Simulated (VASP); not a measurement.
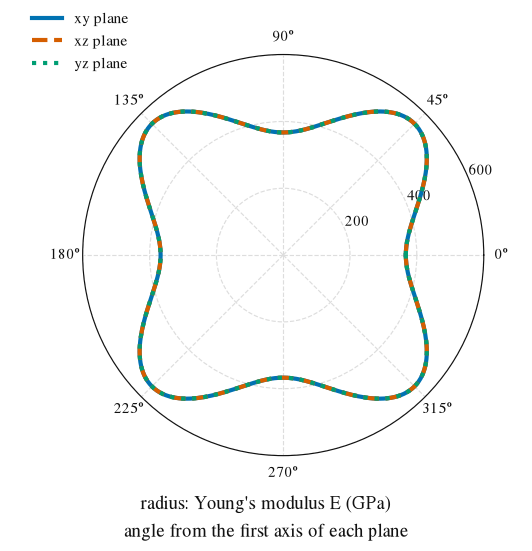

The plot gives the computed Young's modulus as a function of direction in the xy, xz and yz planes.

Calculation (VASP 6.6.1): plane-wave DFT, no spin polarisation; elastic constants in Voigt order on the axes of the given cell. Level: PBEsol.

### For which of these solids was it computed?
A. AlN, Fm-3m (No. 225), 8.3 Å³/atom
B. ZnS, F-43m (No. 216), 19.3 Å³/atom
C. SrAlSi, P-6m2 (No. 187), 24.2 Å³/atom

A, AlN: E along x, y, z: 367, 367, 367 GPa. The others give: ZnS, E along x, y, z: 58.1, 58.1, 58.1 GPa; SrAlSi, E along x, y, z: 131, 131, 75.2 GPa.

Time and hardware: 3 timed runs behind this (inputs of 2 to 3 atoms) took 94 s to 42 min of wall time each, on 1 to 4 MPI ranks of various AMD EPYC and Intel Xeon processors. The hosts were shared with other jobs, which can slow a run.
